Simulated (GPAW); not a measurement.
# Si (P6/mmm) in GPAW: a series of runs

The runs below take Si through relaxation of cell and atoms, with PBEsol, PBEsol+D3, PBEsol+D3(BJ).

Everything below comes from runs of GPAW 26.7.0. Logs are shortened: lines on timing, memory, paths and dates and some standing lists are left out, and cuts for length are marked. The log counts tension as positive stress, the text compression.

### 1 The structure

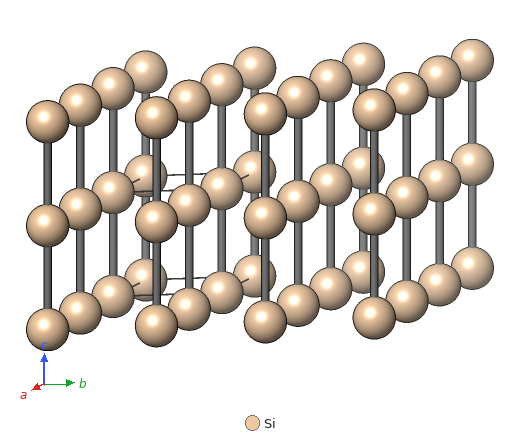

The structure, seen slightly off an axis (silicon light orange).

This isn't the form of Si at room conditions, which is diamond.

### 2 Relaxation of cell and atoms, PBEsol

Input file run.py:

```python
from ase import Atoms
from ase.filters import FrechetCellFilter
from ase.io import write
from ase.optimize import BFGS
from gpaw import GPAW, PW, setup_paths

setup_paths.insert(0, '.')

atoms = Atoms(['Si'],
              cell=[[2.6205428149, 0.0, 0.0],
                    [-1.3102714075, 2.2694566494, 0.0],
                    [0.0, 0.0, 2.46635439]],
              scaled_positions=[[0.0, 0.0, 0.0]],
              pbc=True)

calc = GPAW(mode=PW(600),
            xc='PBEsol',
            kpts={'size': (12, 12, 11), 'gamma': True},
            occupations={'name': 'fermi-dirac', 'width': 0.05},
            nbands=8,
            convergence={'density': 1e-05, 'forces': 0.0001},
            maxiter=150,
            txt='gpaw.txt')
atoms.calc = calc
opt = BFGS(FrechetCellFilter(atoms), trajectory='relax.traj', logfile='-')
done = opt.run(fmax=0.02, steps=60)
calc.write('gs.gpw')
write('result.traj', atoms)
print('Converged:', done)
print('Cell:', atoms.cell.cellpar().round(4))
print('Volume:', round(atoms.get_volume(), 4))
print(atoms.get_scaled_positions().round(5))
```

Potentials or basis: PAW data sets generated in the run's folder for this functional, pw.

The run is started by

```bash
gpaw-setup -f PBEsol Si
OMP_NUM_THREADS=1 python run.py
```

gpaw.txt:

```text
__  _  _
 | _ |_)|_||  |
 |__||  | ||/\| - 26.7.0

Input parameters:
  mode=PW(ecut=600.0),
  convergence={'density': 1e-05, 'forces': 0.0001},
  kpts=MonkhorstPack(size=(12, 12, 11), gamma=True),
  maxiter=150,
  nbands=8,
  occupations=Occupations(name='fermi-dirac', width=0.05),
  xc=XC(name='PBEsol')

Diagonalizing LCAO Hamiltonian
Converting LCAO to pw mode

       Si

Atoms  # Å, Bohr magnetons
|   | symbol |        x |        y |        z |    initial magnetic moments |
|---|--------|----------|----------|----------|-----------------------------|
| 0 |     Si | 0.000000 | 0.000000 | 0.000000 | ( 0.0000,  0.0000,  0.0000) |

Unit cell  # Å
| periodic |         x |        y |        z |  lengths |     angles |
|----------|-----------|----------|----------|----------|------------|
|      yes |  2.620543 | 0.000000 | 0.000000 | 2.620543 |  90.000000 |
|      yes | -1.310271 | 2.269457 | 0.000000 | 2.620543 |  90.000000 |
|      yes |  0.000000 | 0.000000 | 2.466354 | 2.466354 | 120.000000 |

Number of symmetries: 24
Symmetry operations  # r_c * U_cc + t_c -> r_c
|    | kind |            matrix            |
|----|------|------------------------------|
|  0 |  σ   |  1, 1, 0,  0,-1, 0,  0, 0, 1 |
|  1 |  C2  |  1, 1, 0,  0,-1, 0,  0, 0,-1 |
|  2 |  C6  |  1, 1, 0, -1, 0, 0,  0, 0, 1 |
|  3 |  S6  |  1, 1, 0, -1, 0, 0,  0, 0,-1 |
|  4 |  E   |  1, 0, 0,  0, 1, 0,  0, 0, 1 |
|  5 |  σ   |  1, 0, 0,  0, 1, 0,  0, 0,-1 |
|  6 |  σ   |  1, 0, 0, -1,-1, 0,  0, 0, 1 |
|  7 |  C2  |  1, 0, 0, -1,-1, 0,  0, 0,-1 |
|  8 |  σ   |  0, 1, 0,  1, 0, 0,  0, 0, 1 |
|  9 |  C2  |  0, 1, 0,  1, 0, 0,  0, 0,-1 |
| 10 |  C3  |  0, 1, 0, -1,-1, 0,  0, 0, 1 |
| 11 |  S3  |  0, 1, 0, -1,-1, 0,  0, 0,-1 |
| 12 |  C6  |  0,-1, 0,  1, 1, 0,  0, 0, 1 |
| 13 |  S6  |  0,-1, 0,  1, 1, 0,  0, 0,-1 |
| 14 |  σ   |  0,-1, 0, -1, 0, 0,  0, 0, 1 |
| 15 |  C2  |  0,-1, 0, -1, 0, 0,  0, 0,-1 |
| 16 |  σ   | -1, 0, 0,  1, 1, 0,  0, 0, 1 |
| 17 |  C2  | -1, 0, 0,  1, 1, 0,  0, 0,-1 |
| 18 |  C2  | -1, 0, 0,  0,-1, 0,  0, 0, 1 |
| 19 |  i   | -1, 0, 0,  0,-1, 0,  0, 0,-1 |
| 20 |  C3  | -1,-1, 0,  1, 0, 0,  0, 0, 1 |
| 21 |  S3  | -1,-1, 0,  1, 0, 0,  0, 0,-1 |
| 22 |  σ   | -1,-1, 0,  0, 1, 0,  0, 0, 1 |
| 23 |  C2  | -1,-1, 0,  0, 1, 0,  0, 0,-1 |
[... 137 lines left out ...]
dipole moment: (-2.856910, -4.948313, -5.377628)  # |e|*Ang

Fermi level: 8.907
Eigenvalues  # (at kpt = [-0.000, -0.000, 0.000])
| band index |      eig [eV] | occ [0-2] |
|------------|---------------|-----------|
|          0 |        -5.210 |     2.000 |
|          1 |        16.467 |     0.000 |
|          2 |        16.951 |     0.000 |
|          3 |        19.311 |     0.000 |
|          4 |        19.311 |     0.000 |
|          5 |        21.211 |     0.000 |
|          6 |        21.211 |     0.000 |
|          7 |        26.762 |     0.000 |

No gap
No difference between direct/indirect transitions

Stress tensor  # eV/Ang^3
|        x |        y |         z |
|----------|----------|-----------|
| 0.002809 | 0.000000 |  0.000000 |
| 0.000000 | 0.002809 |  0.000000 |
| 0.000000 | 0.000000 | -0.025013 |

Forces  # eV/Ang
|       x |        y |       z |
|---------|----------|---------|
| 0.00000 | -0.00000 | 0.00000 |  # Si   0

Interpolating wave functions to new cell

       Si

Atoms  # Å, Bohr magnetons
|   | symbol |        x |         y |        z |    initial magnetic moments |
|---|--------|----------|-----------|----------|-----------------------------|
| 0 |     Si | 0.000000 | -0.000000 | 0.000000 | ( 0.0000,  0.0000,  0.0000) |

Unit cell  # Å
| periodic |         x |         y |        z |  lengths |     angles |
|----------|-----------|-----------|----------|----------|------------|
|      yes |  2.619001 | -0.000000 | 0.000000 | 2.619001 |  90.000000 |
|      yes | -1.309500 |  2.268121 | 0.000000 | 2.619001 |  90.000000 |
|      yes |  0.000000 |  0.000000 | 2.479315 | 2.479315 | 120.000000 |

Number of symmetries: 24
Symmetry operations  # r_c * U_cc + t_c -> r_c
|    | kind |            matrix            |
|----|------|------------------------------|
|  0 |  σ   |  1, 1, 0,  0,-1, 0,  0, 0, 1 |
|  1 |  C2  |  1, 1, 0,  0,-1, 0,  0, 0,-1 |
|  2 |  C6  |  1, 1, 0, -1, 0, 0,  0, 0, 1 |
|  3 |  S6  |  1, 1, 0, -1, 0, 0,  0, 0,-1 |
|  4 |  E   |  1, 0, 0,  0, 1, 0,  0, 0, 1 |
|  5 |  σ   |  1, 0, 0,  0, 1, 0,  0, 0,-1 |
|  6 |  σ   |  1, 0, 0, -1,-1, 0,  0, 0, 1 |
|  7 |  C2  |  1, 0, 0, -1,-1, 0,  0, 0,-1 |
|  8 |  σ   |  0, 1, 0,  1, 0, 0,  0, 0, 1 |
|  9 |  C2  |  0, 1, 0,  1, 0, 0,  0, 0,-1 |
| 10 |  C3  |  0, 1, 0, -1,-1, 0,  0, 0, 1 |
| 11 |  S3  |  0, 1, 0, -1,-1, 0,  0, 0,-1 |
| 12 |  C6  |  0,-1, 0,  1, 1, 0,  0, 0, 1 |
| 13 |  S6  |  0,-1, 0,  1, 1, 0,  0, 0,-1 |
| 14 |  σ   |  0,-1, 0, -1, 0, 0,  0, 0, 1 |
| 15 |  C2  |  0,-1, 0, -1, 0, 0,  0, 0,-1 |
| 16 |  σ   | -1, 0, 0,  1, 1, 0,  0, 0, 1 |
| 17 |  C2  | -1, 0, 0,  1, 1, 0,  0, 0,-1 |
| 18 |  C2  | -1, 0, 0,  0,-1, 0,  0, 0, 1 |
| 19 |  i   | -1, 0, 0,  0,-1, 0,  0, 0,-1 |
| 20 |  C3  | -1,-1, 0,  1, 0, 0,  0, 0, 1 |
| 21 |  S3  | -1,-1, 0,  1, 0, 0,  0, 0,-1 |
| 22 |  σ   | -1,-1, 0,  0, 1, 0,  0, 0, 1 |
| 23 |  C2  | -1,-1, 0,  0, 1, 0,  0, 0,-1 |
[... 136 lines left out ...]
dipole moment: (-2.855426, -4.945744, -5.406261)  # |e|*Ang

Fermi level: 8.849
Eigenvalues  # (at kpt = [-0.000, -0.000, 0.000])
| band index |      eig [eV] | occ [0-2] |
|------------|---------------|-----------|
|          0 |        -5.226 |     2.000 |
|          1 |        16.353 |     0.000 |
|          2 |        16.692 |     0.000 |
|          3 |        19.328 |     0.000 |
|          4 |        19.328 |     0.000 |
|          5 |        21.206 |     0.000 |
|          6 |        21.206 |     0.000 |
|          7 |        26.762 |     0.000 |

No gap
No difference between direct/indirect transitions

Stress tensor  # eV/Ang^3
|        x |        y |         z |
|----------|----------|-----------|
| 0.001952 | 0.000000 |  0.000000 |
| 0.000000 | 0.001952 |  0.000000 |
| 0.000000 | 0.000000 | -0.012841 |

Forces  # eV/Ang
|        x |        y |       z |
|----------|----------|---------|
| -0.00000 | -0.00000 | 0.00000 |  # Si   0

Interpolating wave functions to new cell

       Si

Atoms  # Å, Bohr magnetons
|   | symbol |         x |         y |         z |    initial magnetic moments |
|---|--------|-----------|-----------|-----------|-----------------------------|
| 0 |     Si | -0.000000 | -0.000000 | -0.000000 | ( 0.0000,  0.0000,  0.0000) |

Unit cell  # Å
| periodic |         x |         y |        z |  lengths |     angles |
|----------|-----------|-----------|----------|----------|------------|
|      yes |  2.616756 | -0.000000 | 0.000000 | 2.616756 |  90.000000 |
|      yes | -1.308378 |  2.266177 | 0.000000 | 2.616756 |  90.000000 |
|      yes | -0.000000 |  0.000000 | 2.493354 | 2.493354 | 120.000000 |

Number of symmetries: 24
Symmetry operations  # r_c * U_cc + t_c -> r_c
|    | kind |            matrix            |
|----|------|------------------------------|
|  0 |  σ   |  1, 1, 0,  0,-1, 0,  0, 0, 1 |
|  1 |  C2  |  1, 1, 0,  0,-1, 0,  0, 0,-1 |
|  2 |  C6  |  1, 1, 0, -1, 0, 0,  0, 0, 1 |
|  3 |  S6  |  1, 1, 0, -1, 0, 0,  0, 0,-1 |
|  4 |  E   |  1, 0, 0,  0, 1, 0,  0, 0, 1 |
|  5 |  σ   |  1, 0, 0,  0, 1, 0,  0, 0,-1 |
|  6 |  σ   |  1, 0, 0, -1,-1, 0,  0, 0, 1 |
|  7 |  C2  |  1, 0, 0, -1,-1, 0,  0, 0,-1 |
|  8 |  σ   |  0, 1, 0,  1, 0, 0,  0, 0, 1 |
|  9 |  C2  |  0, 1, 0,  1, 0, 0,  0, 0,-1 |
| 10 |  C3  |  0, 1, 0, -1,-1, 0,  0, 0, 1 |
| 11 |  S3  |  0, 1, 0, -1,-1, 0,  0, 0,-1 |
| 12 |  C6  |  0,-1, 0,  1, 1, 0,  0, 0, 1 |
| 13 |  S6  |  0,-1, 0,  1, 1, 0,  0, 0,-1 |
| 14 |  σ   |  0,-1, 0, -1, 0, 0,  0, 0, 1 |
| 15 |  C2  |  0,-1, 0, -1, 0, 0,  0, 0,-1 |
| 16 |  σ   | -1, 0, 0,  1, 1, 0,  0, 0, 1 |
| 17 |  C2  | -1, 0, 0,  1, 1, 0,  0, 0,-1 |
| 18 |  C2  | -1, 0, 0,  0,-1, 0,  0, 0, 1 |
| 19 |  i   | -1, 0, 0,  0,-1, 0,  0, 0,-1 |
| 20 |  C3  | -1,-1, 0,  1, 0, 0,  0, 0, 1 |
| 21 |  S3  | -1,-1, 0,  1, 0, 0,  0, 0,-1 |
| 22 |  σ   | -1,-1, 0,  0, 1, 0,  0, 0, 1 |
| 23 |  C2  | -1,-1, 0,  0, 1, 0,  0, 0,-1 |
[... 136 lines left out ...]
dipole moment: (-2.853161, -4.941819, -5.437220)  # |e|*Ang

Fermi level: 8.790
Eigenvalues  # (at kpt = [-0.000, -0.000, 0.000])
| band index |      eig [eV] | occ [0-2] |
|------------|---------------|-----------|
|          0 |        -5.242 |     2.000 |
|          1 |        16.231 |     0.000 |
|          2 |        16.418 |     0.000 |
|          3 |        19.361 |     0.000 |
|          4 |        19.361 |     0.000 |
|          5 |        21.210 |     0.000 |
|          6 |        21.210 |     0.000 |
|          7 |        26.774 |     0.000 |

No gap
No difference between direct/indirect transitions

Stress tensor  # eV/Ang^3
|        x |        y |        z |
|----------|----------|----------|
| 0.000003 | 0.000000 | 0.000000 |
| 0.000000 | 0.000003 | 0.000000 |
| 0.000000 | 0.000000 | 0.000983 |

Forces  # eV/Ang
|       x |        y |       z |
|---------|----------|---------|
| 0.00000 | -0.00000 | 0.00000 |  # Si   0

# Writing to gs.gpw (mode='')
```

Wall time 26 s (1 thread of Intel Xeon Platinum 8259CL at 2.50GHz (Skylake/Cascade Lake), shared host); peak memory 0.16 GiB.

What came out:

```yaml
Free_energy: -5.5489 eV
Relaxed_volume: 14.79 Å³/atom
Relaxed_cell: a = 2.617 Å, b = 2.617 Å, c = 2.493 Å, α = 90.00°, β = 90.00°, γ = 120.00°
Space_group_after_relaxing: P6/mmm (No. 191)
Energy_gained_by_relaxing: 2.4 meV/atom
Ionic_steps: 3
Pressure_after_relaxing: -0.1 GPa
Band_gap_on_the_k_mesh: none (metal or under the smearing width)
```

Step by step:
| step | energy change (eV) | largest force (eV/Å) | pressure (GPa) | volume (Å³) |
| --- | --- | --- | --- | --- |
| 1 | 0.0000 | 0.0000 | 1.04 | 14.67 |
| 2 | -0.0018 | 0.0000 | 0.48 | 14.73 |
| 3 | -0.0024 | 0.0000 | -0.05 | 14.79 |

Final structure:
```
Si
1.0
     2.61676    0.00000    0.00000
    -1.30838    2.26618    0.00000
     0.00000    0.00000    2.49335
Si
1
Direct
  0.00000 0.00000 0.00000
```

Caveat: later steps reuse the first step's grids.

### 3 Relaxation of cell and atoms, PBEsol+D3

Changes to run.py since step 2:

```diff
@@ -1,2 +1,3 @@
 from ase import Atoms
+from ase.calculators.mixing import SumCalculator
 from ase.filters import FrechetCellFilter
@@ -4,2 +5,3 @@
 from ase.optimize import BFGS
+from dftd3.ase import DFTD3
 from gpaw import GPAW, PW, setup_paths
@@ -23,3 +25,3 @@
             txt='gpaw.txt')
-atoms.calc = calc
+atoms.calc = SumCalculator([calc, DFTD3(method='pbesol', damping='d3zero')])
 opt = BFGS(FrechetCellFilter(atoms), trajectory='relax.traj', logfile='-')
```

Potentials or basis: PAW data sets generated in the run's folder for this functional, pw.

The run is started by

```bash
gpaw-setup -f PBEsol Si
OMP_NUM_THREADS=1 python run.py
```

Run time: 33 s. Hardware: 1 thread of Intel Xeon Platinum 8259CL at 2.50GHz (Skylake/Cascade Lake), shared host; peak memory 0.16 GiB.

The run converged. Its results:

```
Free energy                : -5.6913 eV
Relaxed volume             : 14.59 Å³/atom
Relaxed cell               : a = 2.604 Å, b = 2.604 Å, c = 2.484 Å, α = 90.00°, β = 90.00°, γ = 120.00°
Space group after relaxing : P6/mmm (No. 191)
Energy gained by relaxing  : 2.7 meV/atom
Ionic steps                : 4
Pressure after relaxing    : 0.0 GPa
Band gap on the k mesh     : none (metal or under the smearing width)
Dispersion energy per atom : -0.143 eV
```

The path:
| step | energy change (eV) | largest force (eV/Å) | pressure (GPa) | volume (Å³) |
| --- | --- | --- | --- | --- |
| 1 | 0.0000 | 0.0000 | -0.57 | 14.67 |
| 2 | -0.0019 | 0.0000 | -0.38 | 14.64 |
| 3 | -0.0027 | 0.0000 | -0.05 | 14.59 |
| 4 | -0.0027 | 0.0000 | -0.05 | 14.59 |

Final structure:
```
Si
1.0
     2.60373    0.00000    0.00000
    -1.30186    2.25489    0.00000
     0.00000    0.00000    2.48435
Si
1
Cartesian
  0.0000 0.0000 0.0000
```

Levels at points of the mesh, in eV from the Fermi level:
```tsv
k point	band 1	band 2	band 3	band 4
(0.00, 0.00, 0.00)	-14.15	7.44	7.68	10.75
(0.50, 0.50, 0.00)	-7.49	-6.81	5.42	6.68
```

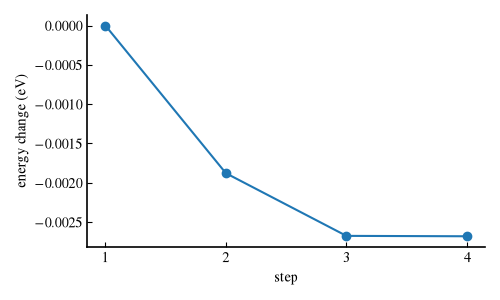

Energy along the run.

Caveat: later steps reuse the first step's grids.

### 4 Relaxation of cell and atoms, PBEsol+D3(BJ)

Changes to run.py since step 3:

```diff
@@ -25,3 +25,3 @@
             txt='gpaw.txt')
-atoms.calc = SumCalculator([calc, DFTD3(method='pbesol', damping='d3zero')])
+atoms.calc = SumCalculator([calc, DFTD3(method='pbesol', damping='d3bj')])
 opt = BFGS(FrechetCellFilter(atoms), trajectory='relax.traj', logfile='-')
```

The run is started by

```bash
gpaw-setup -f PBEsol Si
OMP_NUM_THREADS=1 python run.py
```

Wall time 30 s (1 thread of Intel Xeon Platinum 8259CL at 2.50GHz (Skylake/Cascade Lake), shared host); peak memory 0.16 GiB.

It converged, with:

- Free energy: -5.9203 eV
- Relaxed volume: 14.28 Å³/atom
- Relaxed cell: a = 2.586 Å, b = 2.586 Å, c = 2.466 Å, α = 90.00°, β = 90.00°, γ = 120.00°
- Space group after relaxing: P6/mmm (No. 191)
- Energy gained by relaxing: 6.2 meV/atom
- Ionic steps: 4
- Pressure after relaxing: 0.0 GPa
- Band gap on the k mesh: none (metal or under the smearing width)
- Dispersion energy per atom: -0.378 eV

Step by step:
```csv
step,energy change (eV),largest force (eV/Å),pressure (GPa),volume (Å³)
1,0.0000,0.0000,-3.11,14.67
2,-0.0042,0.0000,-1.75,14.49
3,-0.0061,0.0000,0.13,14.26
4,-0.0062,0.0000,-0.01,14.28
```

Final structure:
```
Si
1.0
     2.58589    0.00000    0.00000
    -1.29295    2.23945    0.00000
     0.00000    0.00000    2.46592
Si
1
Cartesian
  0.0000 0.0000 0.0000
```

Levels at points of the mesh, in eV from the Fermi level:
```csv
k point,band 1,band 2,band 3,band 4
"(0.00, 0.00, 0.00)",-14.35,7.45,7.84,10.98
"(0.50, 0.50, 0.00)",-7.55,-6.95,5.51,6.69
```

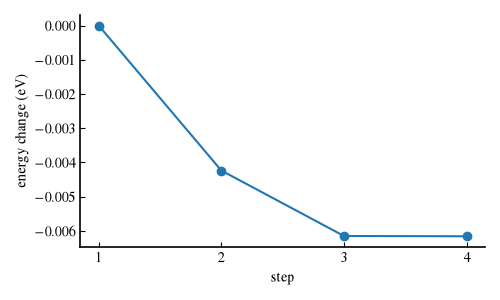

Energy along the run.

Caveat: later steps reuse the first step's grids.

### 5 Summary

| level | gap on the mesh (eV) | pressure (GPa) | V0 (Å³/atom) |
| --- | --- | --- | --- |
| PBEsol | none | -0.1 | 14.79 |
| PBEsol+D3 | none | 0.0 | 14.59 |
| PBEsol+D3(BJ) | none | 0.0 | 14.28 |

Alike in all rows: task relaxation of cell and atoms; potentials or basis PAW data sets generated in the run's folder for this functional, pw; no spin polarisation; cell relaxed; k mesh 12 × 12 × 11; cutoff (eV) 600; smearing fermi-dirac 0.05 eV.

Caveats: later steps reuse the first step's grids.

Total energies depend on the potentials used, so only differences within one code and one set of settings carry meaning.
